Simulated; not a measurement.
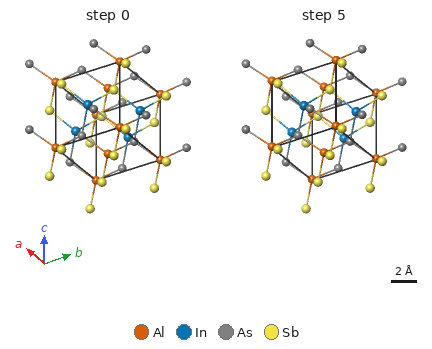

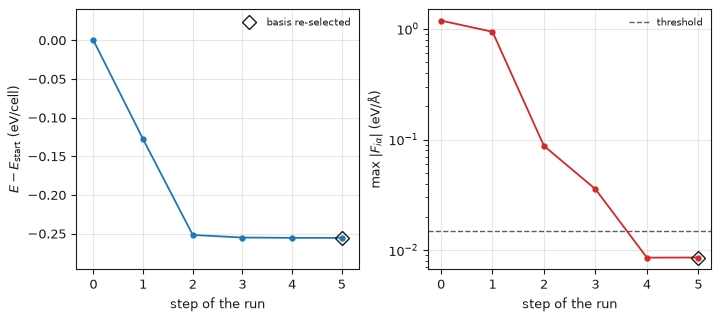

First and last geometry of a relaxation of a crystal of AlInSbAs (set up in Pmm2), with the history of the run. The picture is a ball-and-stick view of the cell of the calculation, seen from a free direction.

Case: 2 of 4 Sb sites taken by As, cell and atoms relaxed.

The calculation used an electronic-structure code, DFT PBE, scalar-relativistic, plane waves, PAW.

The input:
```yaml
crystal:
  lattice:
    - [4.3707363932, -4.3707363932, 0.0]
    - [4.3707363932, 4.3707363932, 0.0]
    - [0.0, 0.0, 6.195805421]
  atoms:
    - { symbol: Al, position: [0.0, 0.0, 0.0] }
    - { symbol: Al, position: [0.5, 0.5, 0.0] }
    - { symbol: In, position: [0.0, 0.5, 0.5] }
    - { symbol: In, position: [0.5, 0.0, 0.5] }
    - { symbol: As, position: [0.25, 0.75, 0.230304335] }
    - { symbol: As, position: [0.75, 0.25, 0.230304335] }
    - { symbol: Sb, position: [0.25, 0.25, 0.769695665] }
    - { symbol: Sb, position: [0.75, 0.75, 0.769695665] }
basis:
  ecutwfc: 420
kpoints:
  mp_grid: { grid: [6, 6, 6] }
hamiltonian:
  xc: pbe
scf:
  occupations: { method: gaussian, width: 0.01 }
output:
  forces: true
  stress: true
  eigenvalues: true
relax:
  adjacent_minimum: "off"
  f_tol: 0.015
  max_steps: 60
  cell: { stress_tol: 0.15 }
```

Run as
```bash
dft run input.yaml --threads 1 --pin off --max-ram 2560MiB --backend cpu --events-out ev --progress --plain --runs-dir out
```

> What do the curves and the structures tell?

It converged. The energy falls by 0.255 eV per cell of the calculation in 4 accepted moves (5 points after the start). The largest force component goes from 1.2 to 0.0086 eV/Å. Pressure: 0.51 GPa at the start and 0.00 GPa at the end. At 1 point the geometry stayed and the basis and grid were re-selected for the new cell (energy shift of less than 0.05 meV per cell of the calculation at most each time). The largest moves relative to the cell, 0.11 Å, are those of In3 and In4. In3 goes along −c. By element the largest moves are In 0.11 Å, Al 0.11 Å. Sb and As stay in place. The volume changes by +0.1 %, with a = b 6.181 → 6.179 Å (0.0 %), c 6.196 → 6.204 Å (+0.1 %), γ 90.0° → 89.4°. Near-neighbour distances that change, for instance: Al1–Sb7 2.610 → 2.676 Å, In3–Sb7 2.751 → 2.815 Å, Al1–As5 2.610 → 2.546 Å, In3–As5 2.751 → 2.692 Å. Among the angles between lasting bonds that change: In3–Sb7–In4 105.2° → 101.0°, Sb7–In3–Sb8 105.2° → 101.0°, In3–As6–In4 105.2° → 109.3°. The space group stays Pmm2 (No. 25).

Cost: the PBE cell relaxation behind this (8 atoms in its input) needed 3.2 min of wall time on one thread of Intel Xeon 6975P-C (Granite Rapids), with a peak memory of 0.82 GiB. The host was shared, and the program was a development build.
